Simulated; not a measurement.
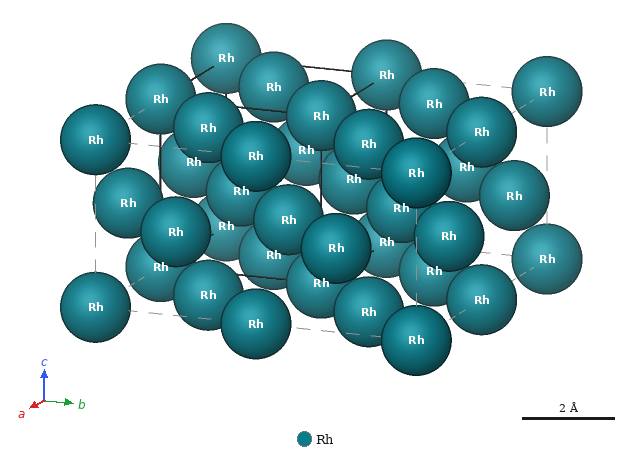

Structure drawing (spheres-only), viewed slightly off an axis. The structure is repeated 2×2×1 times; solid lines mark one conventional unit cell. Cell: a = 3.780 Å, b = 3.780 Å, c = 3.780 Å, α = 90.00°, β = 90.00°, γ = 90.00°.

Give a description of the structure.

- The element is rhodium.
- The lattice is face-centred cubic and the space group Fm-3m (No. 225).
- This arrangement goes by the name face-centred cubic (Cu type).
- The cell holds four atoms.
- Each Rh has twelve Rh in a cuboctahedral arrangement at about 2.7 Å.

It goes back to a structure as deposited in the Crystallography Open Database. Earlier steps of the study, as a rule a relaxation of our own, may have changed the cell and positions, so they can lie some per cent off the listed ones. The program was used for an electronic-structure calculation on it.

A run of the PBEsol single point behind this (8 atoms in its input) needed 1.7 min on one thread of Intel Xeon at 2.5 GHz (Skylake/Cascade Lake), with a peak memory of 0.82 GiB. The host was shared, and the program was a development build.
